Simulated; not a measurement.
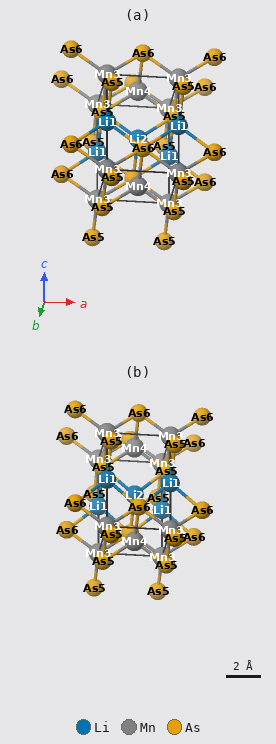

The structure of crystalline LiMnAs (built on the LiMnAs-type type) before (top) and after (bottom) a relaxation, at one scale.

Style: ball-and-stick. Shown: the cell of the calculation, from a free direction.

Theory: DFT PBEsol, scalar-relativistic, plane waves, PAW. Settings: plane-wave cutoff 420 eV; k-point mesh 8 × 8 × 6; occupations gaussian; smearing width 0.05 eV; collinear spin; cell and atoms relaxed; force threshold 0.01 eV/Å; at most 60 steps.

**Summarise the run.**

After 6 accepted moves (8 points after the start) the energy has fallen by 130 meV per atom. The largest force component goes from 0.8 to 0.0021 eV/Å. Pressure: −5.50 GPa at the start and 0.00 GPa at the end. The line search rejected the trial step at point 3 of the run. The SCF was repeated once at an unchanged geometry on a basis and grid sized afresh for the cell, which shifted the energy by 0.5 meV per atom at most. The largest moves relative to the cell, 0.082 Å, are those of As5 and As6. As5 goes along +c. Li and Mn stay in place. Cell: a = b 4.302 → 3.815 Å (−11.3 %), c 6.235 → 6.140 Å (−1.5 %). Volume −22.6 %. Among the contacts that change: Mn3–Mn4 3.042 → 2.697 Å, Mn3–As5 2.627 → 2.368 Å, Li1–As5 2.686 → 2.532 Å. Bond angles that change, for instance: As5–Li2–As5 106.4° → 97.7°, As5–Li2–As6 111.0° → 115.6°, As5–Mn4–As5 109.9° → 107.3°. The space group stays P4/nmm (No. 129). The run may lie on a higher electronic state than the lowest, so the end point isn't shown to be the ground-state structure.

The PBEsol cell relaxation behind this (6 atoms in its input) took 98 s (wall time) on 4 threads of Arm Neoverse V2, with a peak memory of 0.79 GiB. The command was `dft run input.yaml --threads 4 --pin off --max-ram 7168MiB --backend cpu --events-out ev --progress --plain --runs-dir out`. The host was shared, and the program was a development build.
